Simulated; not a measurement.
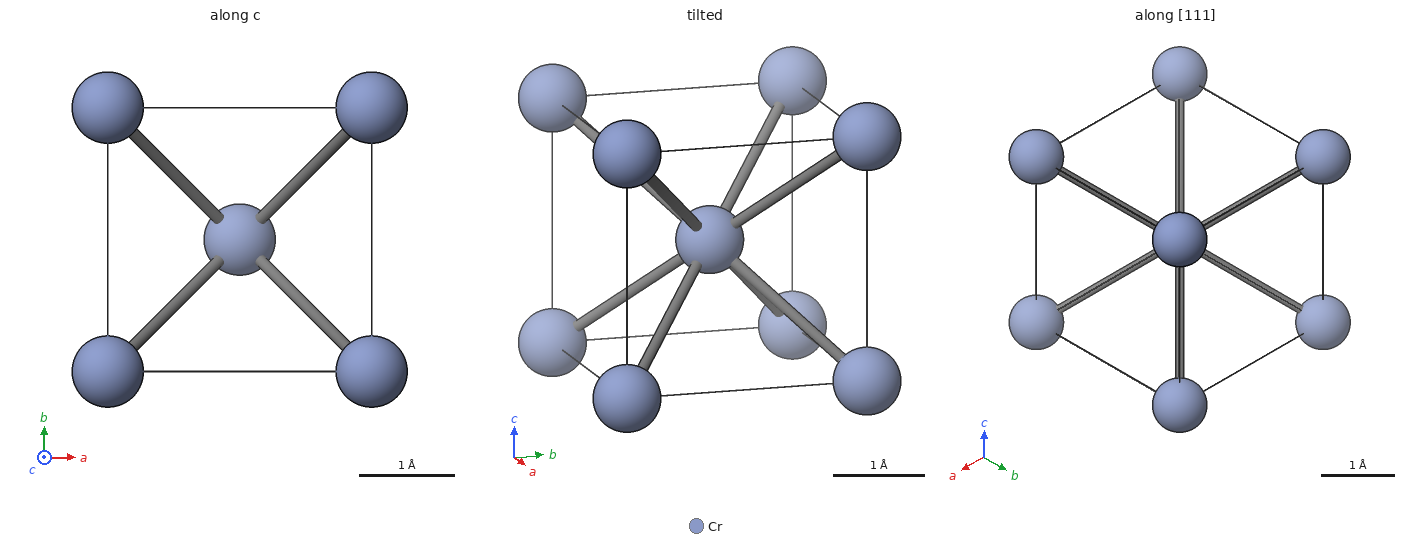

Structure drawing (ball-and-stick), viewed along the c axis, slightly off an axis and along [111]. The conventional unit cell is outlined; an atom on or near a face, edge or corner is repeated at each equivalent position.

Unit-cell dimensions: a = 2.78 Å, b = 2.78 Å, c = 2.78 Å, α = 90.00°, β = 90.00°, γ = 90.00°.

How many atoms are there in one cell?

Answer. 2 (chromium), counting shared atoms by their share.

Lattice type?

Answer. Body-centred cubic.

Give the space group.

Answer. Im-3m (No. 229), with Cr on 2a.

Starting structure: a structure as deposited in the Crystallography Open Database. It was relaxed with DFT PBEsol, scalar-relativistic, plane waves, PAW under a constraint or pressure on the cell, so some stress remains.

At this level of theory the run's own cell isn't at rest (compressed, at 12 GPa), so its distances can differ from those at equilibrium, the more so the softer the solid.

Run time: the run behind this needed 8.1 s on one thread of Arm Neoverse V1, with a peak memory of 0.29 GiB. The command was `dft run input.yaml --threads 1 --pin off --max-ram 2560MiB --backend cpu --events-out ev --progress --plain --runs-dir out`. The host was shared with other jobs. The program was a development build.
